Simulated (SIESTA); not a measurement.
**Energy of SnSe along an even scaling of the cell**

System: SnSe (Fm-3m, 2 atoms in the cell).
Method: Kohn-Sham DFT of a periodic cell, PBEsol, PseudoDojo 0.4 standard, converted to PSML, no spin polarisation (SIESTA 5.4.2).

The 7 runs differ only in the geometry, by an even scaling of the cell at fixed fractional positions. The structure derives from an entry of the Crystallography Open Database.

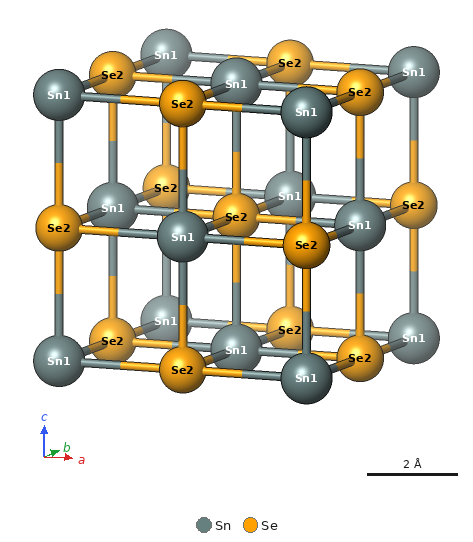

Figure 1. The structure of run 4 (ball-and-stick view of the cell 4 times as large as that of the calculation, set on its symmetry axes, seen slightly off an axis; atoms are numbered from 1 in the order of the input).

### Input of run 4
```
SystemName                      SnSe
SystemLabel                     SnSe
NumberOfSpecies                 2
NumberOfAtoms                   2
%block ChemicalSpeciesLabel
  1  50 Sn
  2  34 Se
%endblock ChemicalSpeciesLabel

LatticeConstant                 1.0 Ang
%block LatticeVectors
     0.0000000000     3.0100000000     3.0100000000
     3.0100000000     0.0000000000     3.0100000000
     3.0100000000     3.0100000000     0.0000000000
%endblock LatticeVectors
AtomicCoordinatesFormat         Fractional
%block AtomicCoordinatesAndAtomicSpecies
     0.0000000000     0.0000000000     0.0000000000  1  Sn
     0.5000000000     0.5000000000     0.5000000000  2  Se
%endblock AtomicCoordinatesAndAtomicSpecies

%block kgrid.MonkhorstPack
    8   0   0  0.0
    0   8   0  0.0
    0   0   8  0.0
%endblock kgrid.MonkhorstPack
XC.Functional                   GGA
XC.Authors                      PBEsol
PAO.BasisSize                   DZP
PAO.EnergyShift                 0.003 Ry
Mesh.Cutoff                     500 Ry
OccupationFunction              FD
ElectronicTemperature           0.05 eV
MaxSCFIterations                120
SCF.MustConverge                false
SCF.Mixer.Method                Pulay
SCF.Mixer.Weight                0.25
SCF.Mixer.History               8
SCF.DM.Tolerance                5.0e-05
SCF.H.Tolerance                 1.0e-03 eV
WriteForces                     true
Charge.Mulliken                 end
%block PAO.Basis
  Sn 4
  n=5 0 2
    6.406 0.000
  n=5 1 2
    8.599 0.000
  n=4 2 2
    3.767 0.000
  n=5 2 1
    8.599
  Se 4
  n=4 0 2
    5.129 0.000
  n=4 1 2
    6.708 0.000
  n=3 2 2
    2.662 0.000
  n=4 2 1
    6.708
%endblock PAO.Basis
```

Command:
```bash
siesta < SnSe.fdf > SnSe.out 2>&1
```

Run 5 differs from it as follows:
```diff
-     0.0000000000     3.0100000000     3.0100000000
-     3.0100000000     0.0000000000     3.0100000000
-     3.0100000000     3.0100000000     0.0000000000
+     0.0000000000     3.0299343558     3.0299343558
+     3.0299343558     0.0000000000     3.0299343558
+     3.0299343558     3.0299343558     0.0000000000
```

### Results, with one run withheld

| run | volume per atom (Å³) | free energy per atom, from the lowest run given (meV) | pressure (GPa) | gap on the mesh (eV) |
| --- | --- | --- | --- | --- |
| 1 | 25.635 | 16.30 | 3.70 | 0.79 |
| 2 | 26.180 | 6.26 | 2.21 | 0.75 |
| 3 | 26.725 | 1.01 | 0.93 | 0.65 |
| 4 | 27.271 | 0.00 | −0.28 | 0.55 |
| 5 | 27.816 | ? | ? | ? |
| 6 | 28.362 | 9.05 | −2.30 | 0.38 |
| 7 | 28.907 | 18.43 | −3.17 | 0.31 |

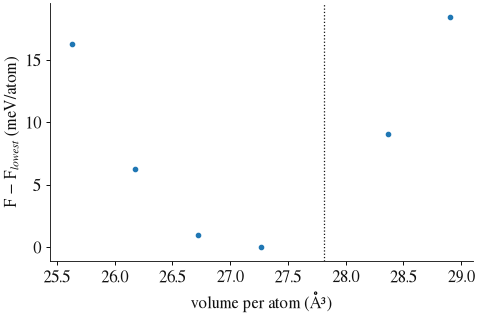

Figure 2. Free energy per atom of the runs given; the dotted line marks run 5.

What should run 5 give?

A cubic polynomial in V^(−2/3) (the Birch–Murnaghan form), fitted to the 6 runs given, misses them by at most 0.02 meV per atom. With x = V^(−2/3) − 0.11073 Å⁻², it reads F = −0.13591 − 23.204 x + 8.9246e+05 x² + 1.1935e+06 x³ (meV per atom). At run 5 it gives 2.80 meV per atom, and the run itself gives 2.80. The slope of the fit gives a pressure −dF/dV of −1.35 GPa there, and the run prints −1.37 GPa. The fit has its minimum at 27.135 Å³ per atom, where V d²F/dV² gives 57.4 GPa: the bulk modulus at this level, since symmetry fixes the shape and the positions. The gap on the mesh goes, without turning, from 0.79 eV in run 1 to 0.31 eV in run 7; run 5 has 0.47 eV. These are gaps of this functional on this mesh, which can miss the band edges; they aren't the measured gap.

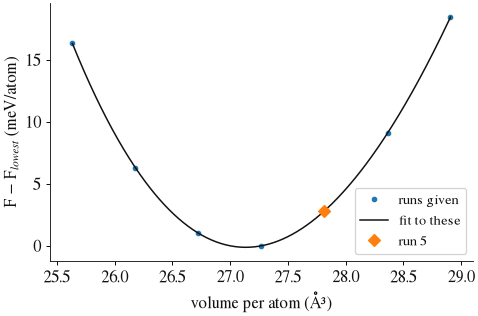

Figure 3. The fit and the withheld run.

### Some lines of the output (run 5)
```
[...]
outcell: Cell volume (Ang**3)        :     55.6326
stepf: Fermi-Dirac step function
siesta: Etot    =     -5435.078965
siesta: FreeEng =     -5435.079130
        iscf     Eharris(eV)        E_KS(eV)     FreeEng(eV)     dDmax    Ef(eV) dHmax(eV)
siesta: E_KS(eV) =            -5435.2786
siesta: E_KS - E_eggbox =     -5435.2786
siesta: Etot    =     -5435.278584
siesta: FreeEng =     -5435.278674
siesta:         Fermi =      -4.117346
siesta: Cell volume =         55.632638 Ang**3
    Orbital volume contribution        =           2.147693 eV
```

Notes: Points of doubt noted for this run: mulliken charges of long orbitals. With a small basis of atomic orbitals these values can differ much from converged plane-wave results.

Run times: 7 timed runs behind this (PBEsol single point; inputs of 2 atoms) took 32 to 38 s of wall time each (median 36 s), on one thread of Arm Neoverse V1. The hosts were shared, so the times are rough.
